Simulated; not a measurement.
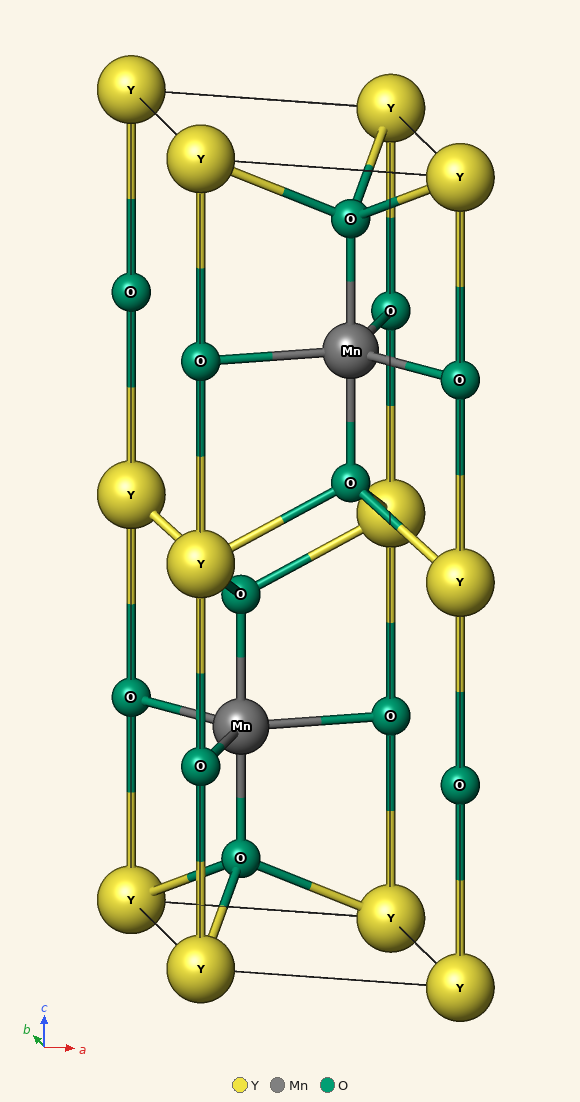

The image is a ball-and-stick drawing of a crystal, viewed slightly off an axis. The edges of the simulation cell are marked.

```xyz
10
Lattice="3.6164 0.0000 0.0000 -1.8082 3.1319 0.0000 0.0000 0.0000 11.3107" Properties=species:S:1:pos:R:3 pbc="T T T"
Y     0.0000    0.0000    0.0000
Y     0.0000    0.0000    5.6553
Mn    0.0000    2.0880    2.8277
Mn    1.8082    1.0440    8.4830
O     0.0000    0.0000    2.8277
O     0.0000    0.0000    8.4830
O     0.0000    2.0880    0.9848
O     1.8082    1.0440    6.6402
O     0.0000    2.0880    4.6705
O     1.8082    1.0440   10.3259
```

Computational set-up: DFT, PAW plane waves, r2SCAN, a basis cut at 500 eV, Brillouin-zone sampling on an 8×8×2 mesh, Gaussian smearing of 0.052 eV, collinear spins.

Which sites are magnetic, and in what arrangement?

In the lowest state found: antiferromagnetic (within this cell). Site moments: 1 Mn +3.2 μB and 1 Mn −3.2 μB. The net spin moment of the whole cell is 0.0 μB.

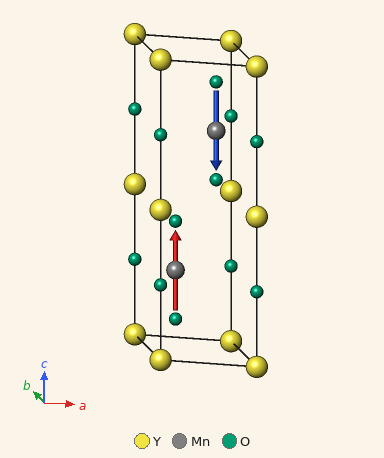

Arrows are the site magnetic moments above 0.25 μB (those induced on non-metal atoms are left out); longer means larger, and red and blue are up and down (without spin-orbit coupling the axis itself is arbitrary).

Note that this is a measured structure from the Crystallography Open Database, scaled to 98.9 % of the listed volume, and that it hasn't been relaxed. A calculation with the program used it as input.

At this level of theory the cell isn't at rest (force components up to 0.8 eV/Å), so its distances can differ from those at equilibrium, the more so the softer the solid, and its magnetic state may change on relaxation.

The run behind this (10 atoms in its input) took 93 s of wall time on 2 threads (processor not recorded). The program was a development build.
